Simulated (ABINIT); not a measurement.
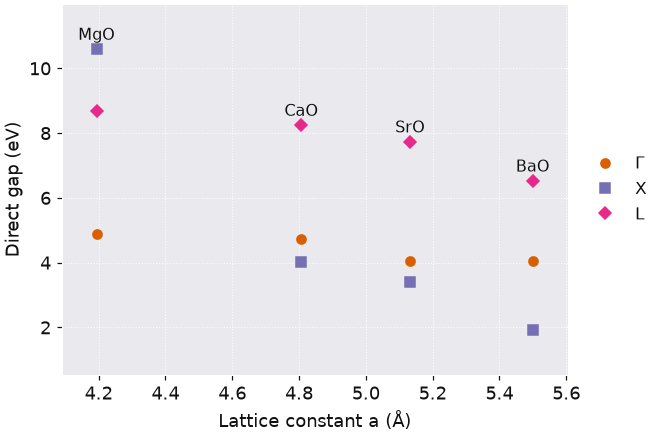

Direct gap at each named k point, for four rocksalt crystals against the lattice constant, each in its database cell. All by ABINIT with PBE, without spin-orbit coupling, no moments; potentials: PseudoDojo NC SR PBE v0.5 standard (MgO); JTH PAW PBE v2.0 (CaO, SrO and BaO).

**How does the value at Γ change from Mg to Ba?**

MgO 4.90, CaO 4.72, SrO 4.05 and BaO 4.05 eV: it falls by 0.85 eV overall, and SrO and BaO lie too close to rank.

```csv
compound,a (Å),k mesh,Γ (eV),X (eV),L (eV),smallest gap found (eV)
MgO,4.194,8×8×8,4.90,10.60,8.67,4.89
CaO,4.807,10×10×10,4.72,4.02,8.25,3.65
SrO,5.133,12×12×12,4.05,3.38,7.73,3.31
BaO,5.500,8×8×8,4.05,1.92,6.53,1.92
```

LDA, GGA and most meta-GGA functionals understate gaps. MgO and CaO: the cell is a database's computed one. BaO: spin-orbit coupling is left out, which matters for Ba. The cells aren't all at rest for this functional, so they lie at different pressures. In CaO and SrO the smallest gap is indirect or lies off these points.

Timing: 4 timed runs behind this (PBE single point; inputs of 2 atoms) needed 11 to 27 s of wall time each, on one thread of Arm Neoverse V2 or Intel Xeon Platinum 8488C (Sapphire Rapids). Launch command: `abinit run.abi > log 2>&1`. The hosts were shared with other jobs, which can slow a run.
